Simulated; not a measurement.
System: Ta₂O₅, space group P2/m (No. 10).

Starting cell:
```yaml
crystal:
  lattice:
    - [3.83938, 0.00000, -0.02739]
    - [0.00000, 3.85982, 0.00000]
    - [-1.86453, 0.00000, 6.51732]
  atoms:
    - { symbol: Ta, position: [0.64637, 0.00000, 0.79215] }
    - { symbol: Ta, position: [0.35363, 0.00000, 0.20785] }
    - { symbol: O, position: [0.65055, 0.50000, 0.79907] }
    - { symbol: O, position: [0.34945, 0.50000, 0.20093] }
    - { symbol: O, position: [0.18550, 0.00000, 0.87029] }
    - { symbol: O, position: [0.81450, 0.00000, 0.12971] }
    - { symbol: O, position: [0.50000, 0.00000, 0.50000] }
```

How it was computed, with an electronic-structure code: all atoms of one element of a crystal moved along a line, all else fixed, by plane-wave density functional theory with PAW datasets, free energies less that of the undisturbed cell, pressure positive in compression; scalar-relativistic. Level: PBEsol, no spin polarisation.

```
       setting                                         value
   wave cutoff                                        420 eV
        k mesh                                         8×8×4
   occupations                                      Gaussian
smearing width                                       0.05 eV
       k shift                        (0, 0, 0) (mesh steps)
         start                                       relaxed
 moved element                                             O
     direction  (0.7071, -0.7071, 0) (Cartesian unit vector)
```

The points at displacement −0.075, −0.025, 0.05 and 0.1 follow from computed ones by symmetry.

What does the calculation give for the energy change, force along the direction (sum over moved atoms) and pressure against displacement? The displacement takes the values −0.1000, −0.0750, −0.0500, −0.0250, 0.0000, 0.0125, 0.0250, 0.0375, 0.0500, 0.0625, 0.0750, 0.0875, 0.1000 Å.

The energy rises on both sides of the starting structure, which is therefore the lowest of these points. The energy change is 0.0569 eV/cell at displacement −0.1000 Å and 0.0569 eV/cell at 0.1000 Å; the lowest computed point is at displacement 0.0000 Å (0.0000 eV/cell). The force along the direction (sum over moved atoms) falls from 1.32 eV/Å at displacement −0.1000 Å to −1.32 eV/Å at 0.1000 Å, and changes sign near 0.000 Å. The pressure goes from 1.176 GPa at displacement −0.1000 Å to 1.176 GPa at 0.1000 Å, not monotonically, with a low of 0.007 GPa at 0.0000 Å. The harmonic force constant k (E = k x²/2 near the start) is 9.45 eV/Å².

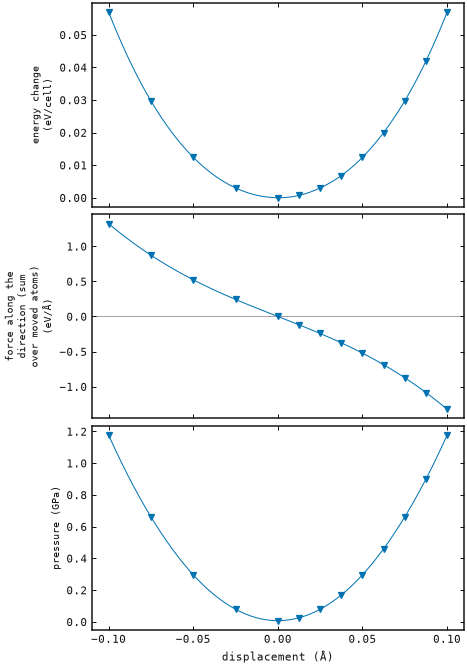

Timing: 9 of the runs behind this (PBEsol single point; inputs of 7 atoms) needed 3.7 to 29 s of wall time each (median 20 s), on 2 threads of AMD EPYC 9R45 (Zen 5) or Arm Neoverse V2. Launch command: `dft run input.yaml --threads 2 --pin off --max-ram 5120MiB --backend cpu --events-out ev --progress --plain --runs-dir out`. The hosts were shared, and the program was a development build.
